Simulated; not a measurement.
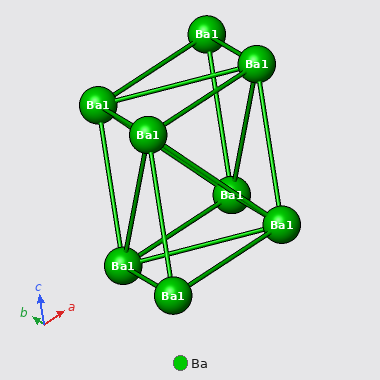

Two computed energy maps of cells of Ba. The picture above is the structure of the first map.

Map 1

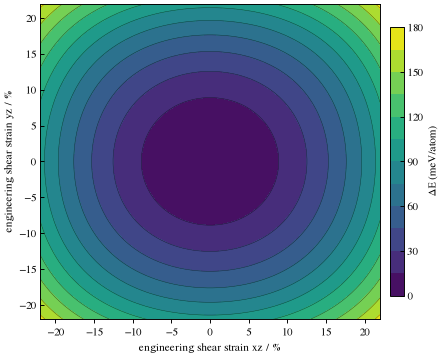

Ba (Fm-3m, No. 225; 1 atom in the cell). The energy is mapped over two homogeneous strains (x, y and z along the cube axes). Coordinates scanned: (1) engineering shear strain xz; (2) engineering shear strain yz. Nothing is relaxed (symmetry fixes all fractional coordinates). The grid has 9 × 9 points; 15 points were computed and 66 follow by symmetry. Points are written as (first, second). Energies: meV/atom, counted from the lowest grid point. Level of theory: DFT PBE, scalar-relativistic, plane waves, PAW. Settings: cutoff 420 eV, k-mesh 12×12×12, gaussian smearing 0.15 eV, no spin polarisation.

Drawn: filled contours. Between grid points the surface is interpolated.

Map 2

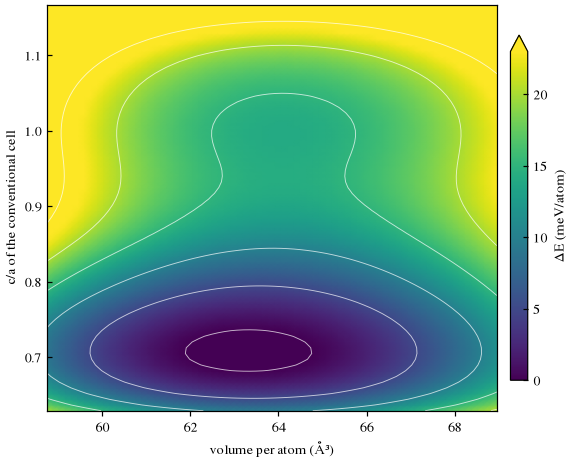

Ba (Fm-3m, No. 225; 1 atom in the cell). The energy is mapped over volume and the cell's shape. The first coordinate is: volume per atom; the second: c/a of the conventional cell. Nothing is relaxed (symmetry fixes all fractional coordinates). The grid has 7 × 9 points. Points are written as (first, second). Energies: meV/atom, counted from the lowest grid point. These are results of DFT PBE, scalar-relativistic, plane waves, PAW, not measurements. Settings: cutoff 420 eV, k-mesh 14×14×14, gaussian smearing 0.15 eV, no spin polarisation.

Drawn: a smooth colour map with a few white contour lines, one colour for all values above the top of the scale. Between grid points the surface is interpolated.

### Summarise the maps one by one.

Map 1: The lowest grid point is at (0.0 %, 0.0 %). No other kind of well shows on this grid. The highest grid point, (−22.0 %, −22.0 %), lies 170 meV/atom above the lowest. Round the minimum the contours are nearly round: the two directions are equally stiff and uncoupled.
Map 2: The lowest grid point is at (63.85 Å³, 0.734). The bottom of the well lies between grid points, at about (63.30 Å³, 0.707), about 0.89 meV/atom lower on the interpolated surface. The highest grid point, (58.74 Å³, 1.167), lies 42.8 meV/atom above the lowest. Round the minimum the two coordinates are nearly uncoupled. The reference (Fm-3m) is not the lowest structure on this map: the low region lies near c/a = 0.71, the bcc structure.

### Maps 1, 2 start from a relaxed reference structure. Do they show a way to lower its energy?

Yes. In map 2 the point (63.85 Å³, 0.734) lies 14.0 meV/atom below the reference. Elsewhere the reference is the lowest point.

Timing: of two timed runs behind this, the shorter took 5.2 min of wall time and the longer 8.6 min, on one thread of AMD EPYC 7R43 (Zen 3). Launch command: `dft run input.yaml --threads 1 --pin off --max-ram 2048MiB --backend cpu --events-out ev --progress --plain --runs-dir out`. The hosts were shared, so the times are rough. The program was a development build.
